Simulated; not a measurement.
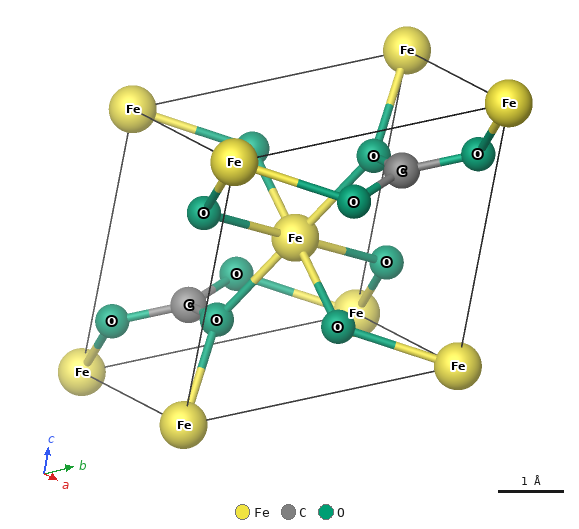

Drawn in the ball-and-stick manner and seen slightly off an axis. Thin lines show the cell (the run's own, in a reduced setting), with boundary atoms drawn in all their periodic places.

```
CELL_PARAMETERS angstrom
4.45533 0.00000 0.00000
2.22767 -3.85843 0.00000
2.22767 -1.28614 -4.38888
ATOMIC_POSITIONS crystal
Fe 0.00000 0.00000 0.00000
Fe 0.50000 0.50000 0.50000
C 0.25000 0.25000 0.25000
C 0.75000 0.75000 0.75000
O 0.52800 0.25000 0.25000
O 0.25000 0.97200 0.25000
O 0.97200 0.52800 0.25000
O 0.47200 0.75000 0.75000
O 0.75000 0.02800 0.75000
O 0.02800 0.47200 0.75000
```

The calculation used an electronic-structure code, DFT, PAW plane waves, PBE+U, with a basis cut at 420 eV, k-points about 0.34 Å⁻¹ apart, cold smearing of 0.25 eV, U_eff = 6.13 eV on Fe d, collinear spins.

What does the calculation find for the magnetism?

In the lowest state found: antiferromagnetic (within this cell). Site moments: 1 Fe +3.3 μB and 1 Fe −3.3 μB. The net spin moment of the whole cell is 0.0 μB.

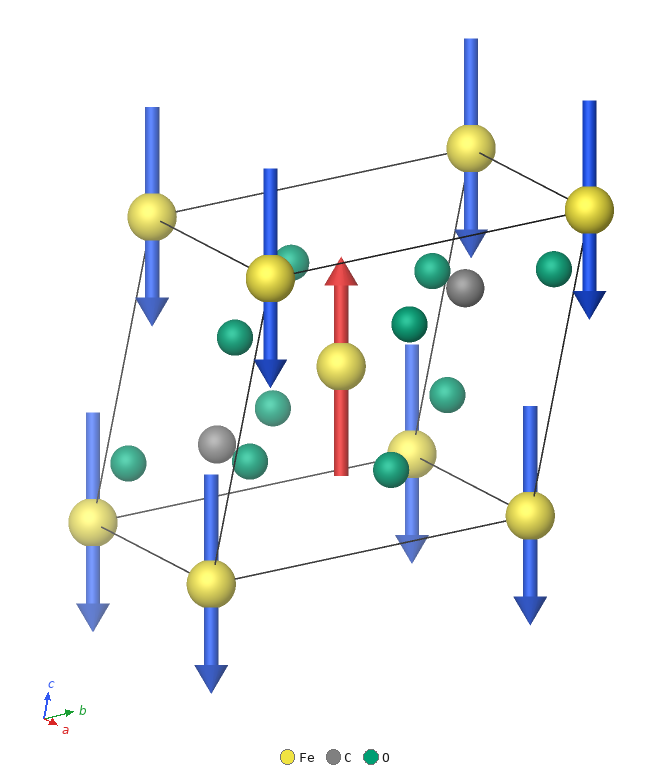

Arrows are the site magnetic moments above 0.25 μB (those induced on non-metal atoms are left out); longer means larger, and red and blue are up and down (without spin-orbit coupling the axis itself is arbitrary).

The geometry is that of a structure as deposited in the Crystallography Open Database, scaled to 96.2 % of the listed volume, without relaxation. It was run through an electronic-structure code as a DFT input.

At this level of theory the cell isn't at rest (compressed, at 72 GPa and force components up to 1.6 eV/Å), so its distances can differ from those at equilibrium, the more so the softer the solid, and its magnetic state may change on relaxation.

The run behind this (10 atoms in its input) took 2.4 min of wall time on 2 threads (processor not recorded). The program was a development build.
